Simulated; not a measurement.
System: CoO, space group Fm-3m (No. 225).

Starting cell:
```
CELL_PARAMETERS angstrom
0.00000 2.13150 2.13150
2.13150 0.00000 2.13150
2.13150 2.13150 0.00000
ATOMIC_POSITIONS crystal
Co 0.00000 0.00000 0.00000
O 0.50000 0.50000 0.50000
```

Computed with an electronic-structure code: plane-wave DFT, collinear spins; energies at scaled volumes of the given cell, shape and fractions fixed, counted from the fit's minimum, third-order Birch-Murnaghan fit. Level: PBE, collinear spin.

- k mesh: 11×11×11
- occupations: Fermi–Dirac
- smearing width: 0.05 eV
- potentials: NC with PseudoDojo standard
- wave cutoff: 1306 eV
- density cutoff: 5225 eV

Predict the energy and pressure against volume. The volume takes the values 9.10, 9.30, 9.49, 9.68, 9.88, 10.07, 10.27 Å³/atom.

A third-order Birch–Murnaghan fit gives V0 = 9.60 Å³/atom, B0 = 180 GPa and B′ = 3.1. The energy is 15.40 meV/atom at volume 9.10 Å³/atom and 23.74 meV/atom at 10.27 Å³/atom; the lowest computed point is at volume 9.68 Å³/atom (0.40 meV/atom). The pressure falls from 10.27 GPa at volume 9.10 Å³/atom to −10.80 GPa at 10.27 Å³/atom, and changes sign near 9.60 Å³/atom.

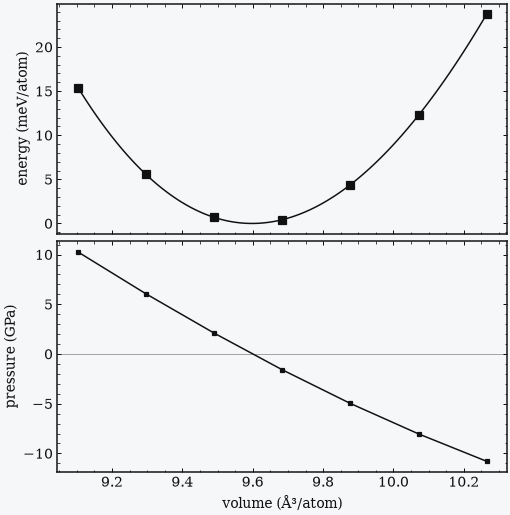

Run time: the PBE equation of state behind this (2 atoms in its input) took 49 s of wall time on 2 threads of Arm Neoverse V1. The host was shared, and the program was a development build.
